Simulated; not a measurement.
System: LaCu.

Space group Pnma. The cell comes from a database of computed structures, not from a measurement.

```cif
data_structure
_symmetry_space_group_name_H-M 'P 1'
_symmetry_Int_Tables_number 1
_cell_length_a 7.5756
_cell_length_b 4.6218
_cell_length_c 5.6217
_cell_angle_alpha 90.000
_cell_angle_beta 90.000
_cell_angle_gamma 90.000
_cell_volume 196.83
loop_
_atom_site_label
_atom_site_type_symbol
_atom_site_fract_x
_atom_site_fract_y
_atom_site_fract_z
_atom_site_occupancy
La1 La 0.67608 0.25000 0.39430 1
La2 La 0.17608 0.25000 0.10570 1
La3 La 0.32392 0.75000 0.60570 1
La4 La 0.82392 0.75000 0.89430 1
Cu1 Cu 0.53201 0.25000 0.89602 1
Cu2 Cu 0.03201 0.25000 0.60398 1
Cu3 Cu 0.46799 0.75000 0.10398 1
Cu4 Cu 0.96799 0.75000 0.39602 1
```

All numbers below come from an electronic-structure code, DFT PBE, scalar-relativistic, plane waves, PAW.

**What makes up the frontier states of this crystal?**

The calculation finds no gap at the Fermi level.
The states at the Fermi level: La 5d (75 %), La 4f (10 %) and La 6s (10 %) (semilocal functionals place f levels too near the Fermi level) by Löwdin projection on a minimal orbital set; in space La about 65 % and Cu about 35 %. The two measures disagree here: the projection uses a minimal set of atomic orbitals, while the spatial cells share out diffuse density by volume.

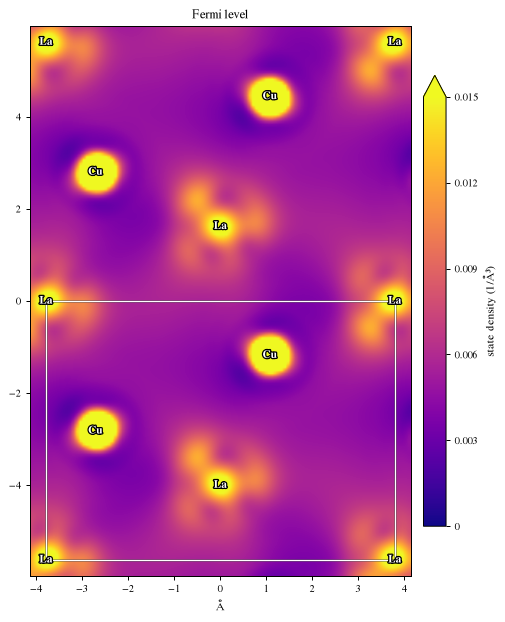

Computed densities of these states (window −0.25 to +0.25 eV about the Fermi level) on the (010) plane of the conventional cell.

In a PAW calculation such maps are meaningful between the atoms, not at the nuclei.

Run time: 2.9 min on 2 threads of Arm Neoverse N1, with other jobs on the host, peak memory 1.5 GiB.
